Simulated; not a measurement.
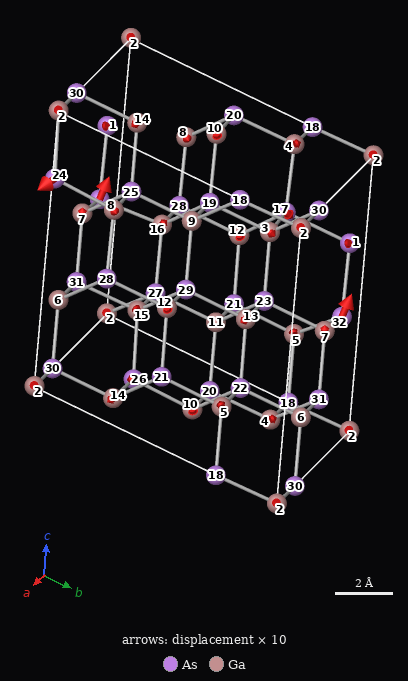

A relaxation of a defect cell of composition Ga₁₅As₁₇ (cell charge +1). The starting structure is drawn; red arrows show the displacements, 10 times their true length.

Style: ball-and-stick. Shown: the cell of the calculation, slightly off an axis.

Case: As on a Ga site (a), charge +1, atoms relaxed at the host's cell.

Theory: DFT PBEsol, scalar-relativistic, plane waves, PAW.

Input
```yaml
crystal:
  lattice:
    - [-5.6579527708, -5.6579527708, 5.6579527708]
    - [5.6579527708, -5.6579527708, -5.6579527708]
    - [5.6579527708, 5.6579527708, 5.6579527708]
  atoms:
    - { symbol: As, position: [0.2529721026, 0.0037486839, 0.7526992861], spin: 0.2 }
    - { symbol: Ga, position: [-0.0005721031, 0.0008480118, 0.0036308943] }
    - { symbol: Ga, position: [0.5029021834, 0.7498171503, 0.7505355783] }
    - { symbol: Ga, position: [0.250435494, 0.750006755, 0.0032355809] }
    - { symbol: Ga, position: [-0.00217954, 0.7482139202, 0.2467194175] }
    - { symbol: Ga, position: [0.7503342509, 0.0006421606, 0.2503672956] }
    - { symbol: Ga, position: [0.5035627069, 0.0007577725, 0.4995250941] }
    - { symbol: Ga, position: [-0.0007284441, 0.2535719609, 0.7505300077] }
    - { symbol: Ga, position: [0.7501096472, 0.500707037, 0.750177347] }
    - { symbol: Ga, position: [0.5012895097, 0.5036362628, 0.001580356] }
    - { symbol: Ga, position: [0.2500528541, 0.5007644383, 0.2501797475] }
    - { symbol: Ga, position: [-0.0017209429, 0.4976426626, 0.4984038375] }
    - { symbol: Ga, position: [0.746903014, 0.7484154152, 0.498120777] }
    - { symbol: Ga, position: [0.7533131776, 0.2517250251, 0.001523907] }
    - { symbol: Ga, position: [0.5012306838, 0.2517459307, 0.2537452133] }
    - { symbol: Ga, position: [0.2504322553, 0.253721156, 0.4995611736] }
    - { symbol: As, position: [0.2521930084, 0.740207061, 0.7520987086], spin: 0.2 }
    - { symbol: As, position: [-0.0006513197, 0.7497597971, -0.0012141497] }
    - { symbol: As, position: [0.5011945189, 0.5003099565, 0.750774435] }
    - { symbol: As, position: [0.2504285571, 0.5003412024, 0.0012184813] }
    - { symbol: As, position: [0.0014881558, 0.5013162386, 0.2510491826] }
    - { symbol: As, position: [0.7509159448, 0.7519587554, 0.2510434059] }
    - { symbol: As, position: [0.4987924335, 0.7497165486, 0.4995292067] }
    - { symbol: As, position: [-0.0114939301, 0.0066061041, 0.7564256828], spin: 0.2 }
    - { symbol: As, position: [0.7497857426, 0.2518041398, 0.7507393809] }
    - { symbol: As, position: [0.510648511, 0.2622489608, 0.0108493363], spin: 0.2 }
    - { symbol: As, position: [0.2504528856, 0.2518893481, 0.2500049414] }
    - { symbol: As, position: [-0.0005065252, 0.2493814741, 0.4996612849] }
    - { symbol: As, position: [0.7509351355, 0.5013370522, 0.5016368694] }
    - { symbol: As, position: [0.7497358918, 0.0008461932, 0.0013449344] }
    - { symbol: As, position: [0.5013801843, 0.0009306052, 0.2499501769] }
    - { symbol: As, position: [0.2472345014, -0.0028643244, 0.4813141141], spin: 0.2 }
  host:
    lattice:
      - [0.0, 2.8289763854, 2.8289763854]
      - [2.8289763854, 0.0, 2.8289763854]
      - [2.8289763854, 2.8289763854, 0.0]
    atoms:
      - { symbol: Ga, position: [0.0, 0.0, 0.0] }
      - { symbol: As, position: [0.75, 0.75, 0.75] }
total_charge: 1
basis:
  ecutwfc: 420
  xc_grid: 2
kpoints:
  mp_grid: { grid: [3, 3, 3], shift: [0.0, 0.0, 0.0] }
hamiltonian:
  xc: pbesol
scf:
  occupations: { method: gaussian, width: 0.02 }
output:
  forces: true
  stress: false
  eigenvalues: true
  populations: true
  charged_corrections:
    defect_position: [0.25, 0.0, 0.75]
    epsilon: [[16.1952, 0.0, 0.0], [0.0, 16.1952, 0.0], [0.0, 0.0, 16.1952]]
  write_density: true
  write_potential: true
  elf: true
  volumetric_format: npy
magnetization:
  spin_polarized: true
relax:
  adjacent_minimum: "off"
  f_tol: 0.025
  max_steps: 45
```

Command:
```bash
dft run input.yaml --threads 4 --pin off --max-ram 8192MiB --backend cpu --events-out ev --progress --plain --runs-dir out
```

Question: Atoms of which element are displaced furthest, and by how much?

Answer: Arsenic: up to 0.090 Å, against 0.029 Å for gallium.

Question: What happened in the run?

Answer: Over 2 accepted moves (3 points after the start) the energy falls by 0.106 eV per cell of the calculation. The largest force component goes from 0.77 to 0.0068 eV/Å. 1 step only repeated the SCF at the same geometry. The largest moves, 0.090 Å, are those of As24 and As32. As32 goes along [1 1 3]. Largest moves by element: As 0.090 Å, Ga 0.029 Å. The lattice vectors keep their values. Among the contacts that change: As1–As32 2.620 → 2.531 Å, As1–As24 2.613 → 2.531 Å, Ga5–As32 2.398 → 2.463 Å, Ga2–As24 2.410 → 2.463 Å. Bond angles that change, for instance: Ga2–As24–Ga8 114.3° → 111.5°. The program noted that the starting moments weren't kept. Cost: 30 min on 4 threads of Intel(R) Xeon(R) Processor @ 2.70GHz, on a shared host, peak memory 6.1 GiB.

Limits of the set-up: the cell is charged, on a uniform background, and energies carry no finite-size correction.
